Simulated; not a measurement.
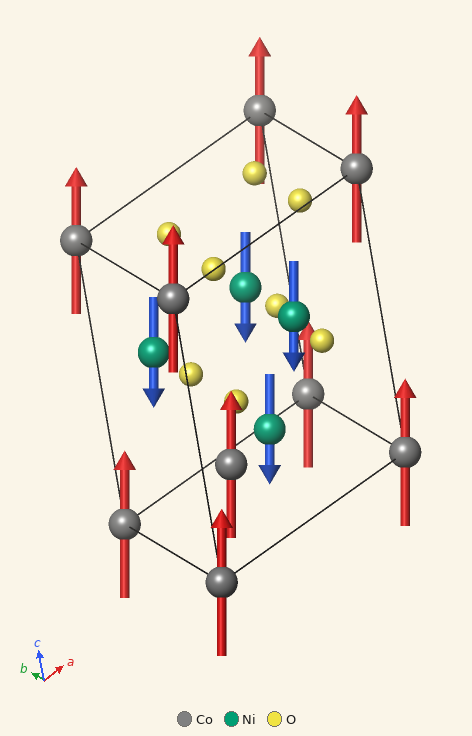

We look at a spheres-only model of the crystal slightly off an axis. The lines enclose the simulation cell; boundary atoms appear with their images. Arrows are the site magnetic moments above 0.25 μB (those induced on non-metal atoms are left out); longer means larger, and red and blue are up and down (without spin-orbit coupling the axis itself is arbitrary).

This is the state reached for CoNi2O4. Calculation details: unnamed code, DFT PBE, scalar-relativistic, plane waves, PAW; a kinetic-energy cutoff of 420 eV, 8×8×8 k-mesh, Gaussian smearing of 0.1 eV, collinear spins.

Classify the order and state the moments.

Answer. Ferrimagnetic (within this cell). Site moments: 2 Co +2.4 μB and 4 Ni −0.9 μB. The net spin moment of the whole cell is 2.0 μB, including what lies between the atoms and on sites without an arrow.

It goes back to a structure listed in the Materials Project. The cell was then strained or its atoms displaced on purpose. The atoms were relaxed in a fixed cell with the program, DFT PBE, scalar-relativistic, plane waves, PAW.

At this level of theory the cell isn't at rest (stretched, at -15 GPa), so its distances can differ from those at equilibrium, the more so the softer the solid, and its magnetic state may change on relaxation.

Run time: the PBE relaxation behind this (14 atoms in its input) took 56 s on 4 threads of Arm Neoverse V1, with a peak memory of 1.1 GiB. Launch command: `dft run input.yaml --threads 4 --pin off --max-ram 9216MiB --backend cpu --events-out ev --progress --plain --runs-dir out`. The host was shared, and the program was a development build.
